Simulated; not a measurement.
BaIrO3

Input file:

```
crystal:
  lattice:
    - [4.0644842524, 0.0, 0.0]
    - [0.0, 4.0644842524, 0.0]
    - [0.0, 0.0, 4.0644842524]
  atoms:
    - { symbol: Ba, position: [0.5, 0.5, 0.5] }
    - { symbol: Ir, position: [0.0, 0.0, 0.0] }
    - { symbol: O, position: [0.5, 0.0, 0.0] }
    - { symbol: O, position: [0.0, 0.5, 0.0] }
    - { symbol: O, position: [0.0, 0.0, 0.5] }
basis:
  ecutwfc: 420
kpoints:
  mp_grid: { grid: [8, 8, 8] }
hamiltonian:
  xc: pbe
scf:
  occupations: { method: gaussian, width: 0.1 }
output:
  forces: true
  stress: true
  eigenvalues: true
  write_density: true
  write_potential: true
  elf: true
  volumetric_format: npy
relax:
  adjacent_minimum: "off"
  f_tol: 0.01
  max_steps: 80
  cell: { stress_tol: 0.05 }
```

Launched as:

```sh
dft run input.yaml --threads 1 --pin off --max-ram 2560MiB --backend cpu --events-out ev --progress --plain --runs-dir out
```

Below, planes, directions and counts refer to the conventional cell (a = 4.06 Å, b = 4.06 Å, c = 4.06 Å, α = 90.00°, β = 90.00°, γ = 90.00°).

The fields are those of the relaxed geometry.

Space group Pm-3m; computed without spin polarisation.

The calculation used an electronic-structure code, DFT PBE, scalar-relativistic, plane waves, PAW.

Question: Predict the valence pseudo-density and electron localisation function between the atoms.

Answer: Ir–O (2.03 Å): ρ at the midpoint is about 0.78 e/Å³; the ELF peaks at about 0.75 in the valence shell of O, 0.6 Å from its nucleus, and is about 0.15 at the midpoint (no shared electron pair shows on this line).
Ba–O (2.87 Å): ρ at the midpoint is about 0.18 e/Å³; the ELF is about 0.10 at the midpoint: no localised pair shows between them.

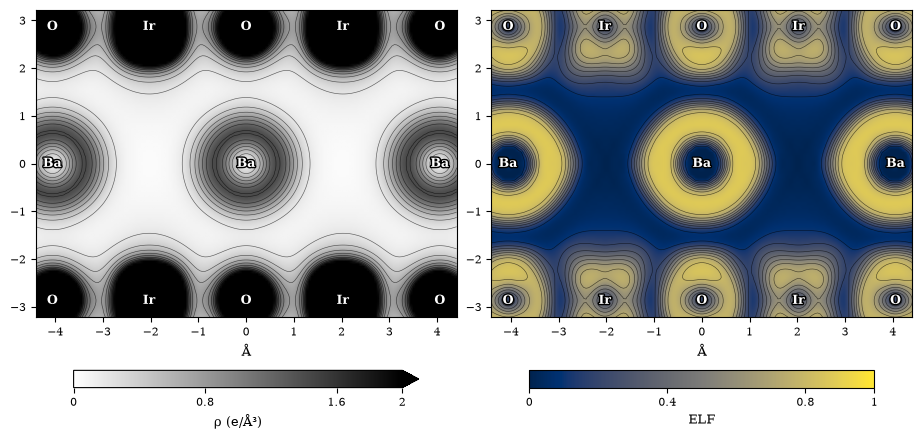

Computed valence pseudo-density and electron localisation function on the (11̄0) plane of the conventional cell, in this order. 

In a PAW calculation such maps are meaningful between the atoms, not at the nuclei.

Cost: the PBE cell relaxation behind this (5 atoms in its input) took 18 s on one thread of Arm Neoverse V1, with a peak memory of 0.38 GiB. The host was shared, so the time is rough. The program was a development build.
